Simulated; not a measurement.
System: NiPt, space group P4/mmm (No. 123).

Structure:
```yaml
crystal:
  lattice:
    - [2.68010, 0.00000, 0.00000]
    - [0.00000, 2.68010, 0.00000]
    - [0.00000, 0.00000, 3.57520]
  atoms:
    - { symbol: Ni, position: [0.50000, 0.50000, 0.50000] }
    - { symbol: Pt, position: [0.00000, 0.00000, 0.00000] }
```

Calculation: volume, enthalpy and cell of a crystal along a series of hydrostatic pressures at zero temperature, keeping its symmetry; changes are against the given cell; the k mesh follows the cell and the gap; plane waves with PAW datasets, Γ-centred k mesh. Level: PBEsol, collinear spin. The state reached is ferromagnetic.

- wave cutoff: 420 eV
- occupations: Gaussian
- k mesh at zero pressure: 16×16×12
- smearing width at zero pressure: 0.1 eV

The change of b equals the change of a.

Predict the volume change, change of a and change of c against applied pressure. The applied pressure takes the values −2, 0, 2, 5 GPa.

The volume change falls from 0.84 % at applied pressure −2 GPa to −1.89 % at 5 GPa. The change of a falls from 0.23 % at applied pressure −2 GPa to −0.54 % at 5 GPa. The change of c falls from 0.38 % at applied pressure −2 GPa to −0.83 % at 5 GPa. The solid is metallic at every point.

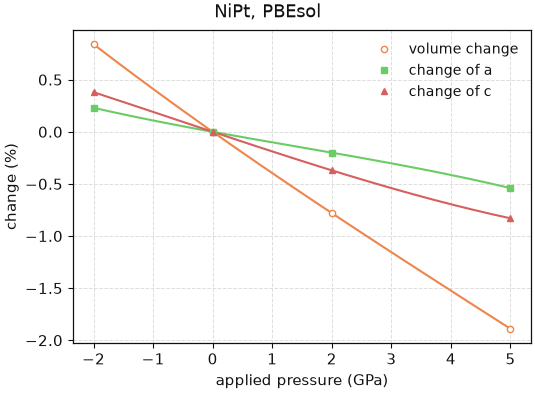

Time and hardware: 4 timed runs behind this (inputs of 2 atoms) took 1.9 to 5 min of wall time each, on one thread of Arm Neoverse N1 (where recorded). For example: PBEsol cell relaxation, 5 min. Launch command of the longest: `dft run input.yaml --threads 1 --pin off --max-ram 2560MiB --backend cpu --events-out ev --progress --plain --runs-dir out`. Some hosts were shared with other jobs. The program was a development build.
